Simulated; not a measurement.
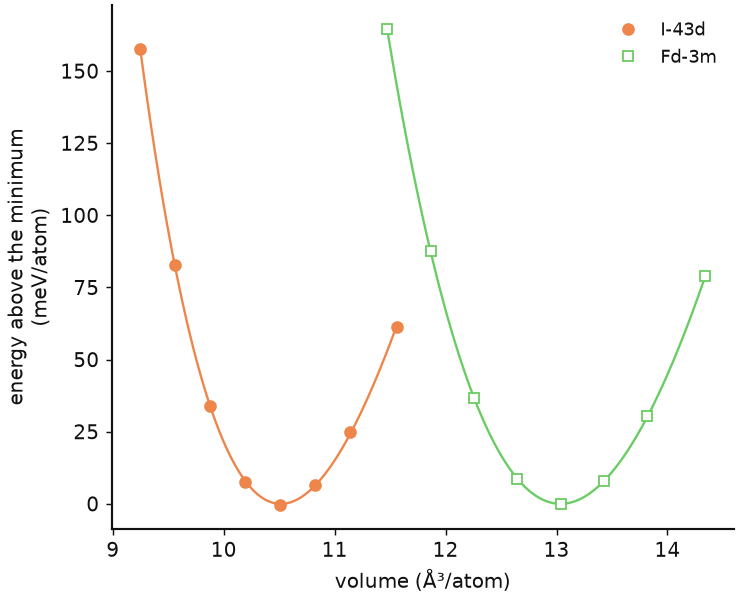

Plotted: energy above the minimum against volume, with one curve for each structure, for Hf₃N₄. Each energy curve has its own zero, so the curves don't rank the structures.

Method: third-order Birch-Murnaghan fit to density functional energies at scaled volumes of the given relaxed cell, shape and atoms relaxed at each volume (as far as symmetry leaves them free); energies count from the fitted minimum; plane waves with PAW datasets, Γ-centred k mesh. Level: PBEsol, no spin polarisation.

wave cutoff 420 eV; k mesh 6×6×6; occupations Gaussian; smearing width 0.02 eV.

Tabulate the plotted points.

I-43d:
```
volume (Å³/atom)  energy above the minimum (meV/atom)
           9.247                                157.6
           9.562                                 82.7
           9.877                                 34.0
          10.192                                  7.6
          10.508                                 -0.5
          10.823                                  6.4
          11.138                                 24.8
          11.558                                 61.3
```

Fd-3m:
```
volume (Å³/atom)  energy above the minimum (meV/atom)
          11.473                                164.5
          11.865                                 87.5
          12.256                                 36.8
          12.647                                  8.7
          13.038                                  0.0
          13.429                                  8.0
          13.820                                 30.3
          14.342                                 79.0
```

Limits of the calculation: a crossing between the sampled k points may be missed (Fd-3m).

Wall-clock times with 14 atoms in the input, where recorded: PBEsol relaxation (14 runs), 6.2 to 20 s each; PBEsol cell relaxation (2 runs), 23 to 40 s each. They ran on 4 threads of virtual AMD Turin (Zen 5). Launch command: `dft run input.yaml --threads 4 --pin off --max-ram 10240MiB --backend cpu --events-out ev --progress --plain --runs-dir out`. The times give a sense of scale, and aren't a controlled comparison. The hosts were shared with other jobs. The program was a development build.
